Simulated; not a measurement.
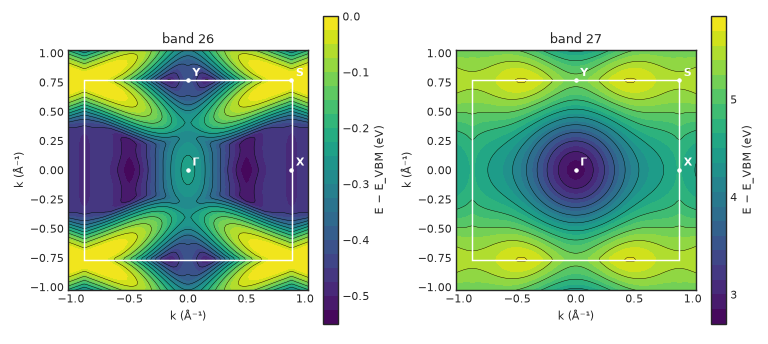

Two bands of a single layer of InClO (space group of the slab cell Pmmn) over the plane of the sheet: the highest mostly filled and the lowest mostly empty one.

The calculation used DFT PBE, scalar-relativistic, plane waves, PAW; levels and slopes on a dense k mesh at the converged density. No spin polarisation. Mesh 46×40×1, interpolated with the band slopes. Cell and positions as given, without relaxation. The cell comes from a database of computed structures, not from a measurement.

Give both levels and their distance at the named points.

Answer.
| point | lower band (eV) | upper band (eV) | distance (eV) |
| --- | --- | --- | --- |
| Γ | −0.24 | 2.78 | 3.02 |
| X | −0.49 | 4.67 | 5.16 |
| Y | −0.42 | 5.19 | 5.61 |
| S | 0.00 | 5.43 | 5.43 |

Where are the band edges of the whole zone?

Answer. The valence band has one maximum at S, two bands meeting there; the conduction band has one minimum at Γ, principal masses 0.36 and 0.42 mₑ. The gap is indirect, 2.78 eV at this level of theory (semilocal functionals give gaps that are too small, and can reorder valleys that lie close).

Spin-orbit coupling, left out here, can change the gap, its kind, the place of the band edges and the masses, since the compound holds In.

The run behind this (6 atoms in its input) took 2.7 min of wall time on 2 threads of Arm Neoverse V1, with a peak memory of 2.2 GiB. The command was `dft run input.yaml --threads 2 --pin off --max-ram 5120MiB --backend cpu --events-out ev --progress --plain --runs-dir out`. The host was shared with other jobs. The program was a development build.
